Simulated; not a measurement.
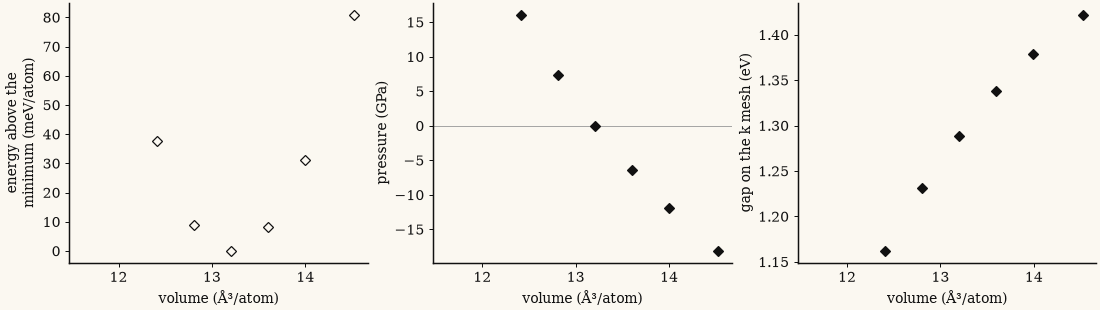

The figure shows the energy above the minimum, pressure and gap on the k mesh against volume for Hf₃N₄, space group Fd-3m (No. 227).

Cell as given: a = 6.394 Å, b = 6.394 Å, c = 6.394 Å, α = 60.00°, β = 60.00°, γ = 60.00°; 14 atoms.

Calculation: third-order Birch-Murnaghan fit to density functional energies at scaled volumes of the given relaxed cell, shape and atoms relaxed at each volume (as far as symmetry leaves them free); energies count from the fitted minimum; plane waves with PAW datasets, Γ-centred k mesh. Level: r2SCAN, no spin polarisation.

- wave cutoff: 500 eV
- k mesh: 6×6×6
- occupations: Gaussian
- smearing width: 0.02 eV

The points at volume 11.618 Å³/atom and 12.014 Å³/atom are left out of the plot. What values does the calculation give there?

```json
{"volume (Å³/atom)": "11.618", "energy above the minimum (meV/atom)": "168.1", "pressure (GPa)": "37.79", "gap on the k mesh (eV)": "0.988"}
{"volume (Å³/atom)": "12.014", "energy above the minimum (meV/atom)": "89.5", "pressure (GPa)": "26.11", "gap on the k mesh (eV)": "1.082"}
```

Wall times with 14 atoms in the input, where recorded: r2SCAN relaxation (7 runs), 21 to 31 s each; r2SCAN cell relaxation, 29 s. They ran on 4 threads of virtual AMD Turin (Zen 5). This isn't a like-for-like benchmark. The hosts were shared, so the times are rough. The program was a development build.
